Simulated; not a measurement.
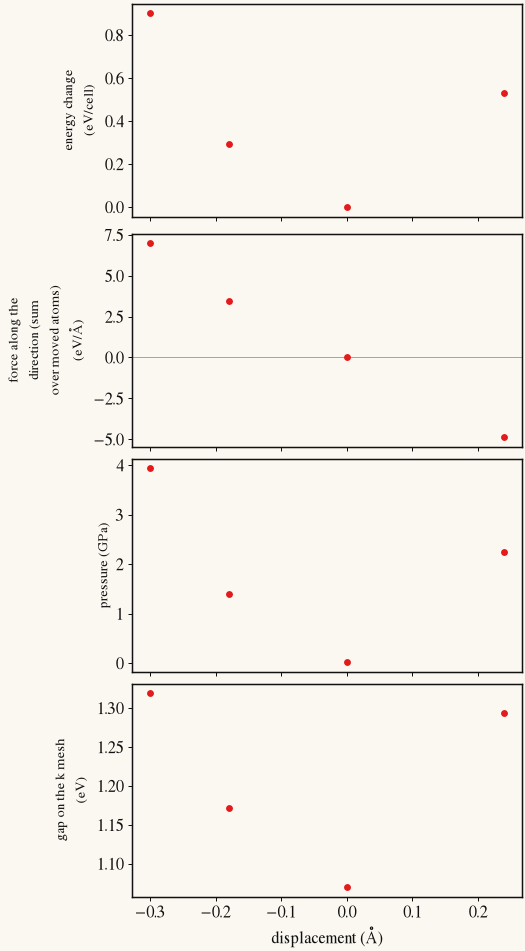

The plot gives the computed energy change, force along the direction (sum over moved atoms), pressure and gap on the k mesh against displacement for Hf₂N₂O, space group P2_1/m (No. 11).

Structure:
```xyz
10
Lattice="4.2584 0.0000 -0.0162 0.0000 3.4023 0.0000 -1.5560 0.0000 8.4351" Properties=species:S:1:pos:R:3 pbc="T T T"
Hf   -0.4974    2.5517    7.5379
Hf    1.1036    2.5517    2.7608
Hf    1.5989    0.8506    5.6582
Hf    3.1999    0.8506    0.8811
N    -0.4581    0.8506    6.3266
N     1.0645    0.8506    0.8187
N     1.6379    2.5517    7.6003
N     3.1606    2.5517    2.0924
O     2.0582    2.5517    4.7210
O     0.6442    0.8506    3.6980
```

Calculation: one atom of a crystal moved along a line, all else fixed, by plane-wave density functional theory with PAW datasets, free energies less that of the undisturbed cell, pressure positive in compression; scalar-relativistic. Level: PBEsol, no spin polarisation.

wave cutoff 420 eV; k mesh 8×8×4; occupations Gaussian; smearing width 0.05 eV; k shift (0, 0, 0) (mesh steps); start relaxed; moved atom 6; direction (1, 0, 0) (Cartesian unit vector).

Does the undistorted structure sit at the bottom of the curve?

Yes: the energy rises on both sides of the starting structure, which is therefore a minimum along this path.

What does the force along the direction (sum over moved atoms) do across the range?

It falls from 7.0 eV/Å at displacement −0.30 Å to −4.9 eV/Å at 0.24 Å, and changes sign near 0.00 Å.

Time and hardware: 4 of the runs behind this (PBEsol single point; inputs of 10 atoms) needed 30 to 68 s of wall time each, on 2 threads of Intel Xeon Platinum 8488C (Sapphire Rapids). Launch command: `dft run input.yaml --threads 2 --pin off --max-ram 5120MiB --backend cpu --events-out ev --progress --plain --runs-dir out`. The hosts were shared with other jobs. The program was a development build.
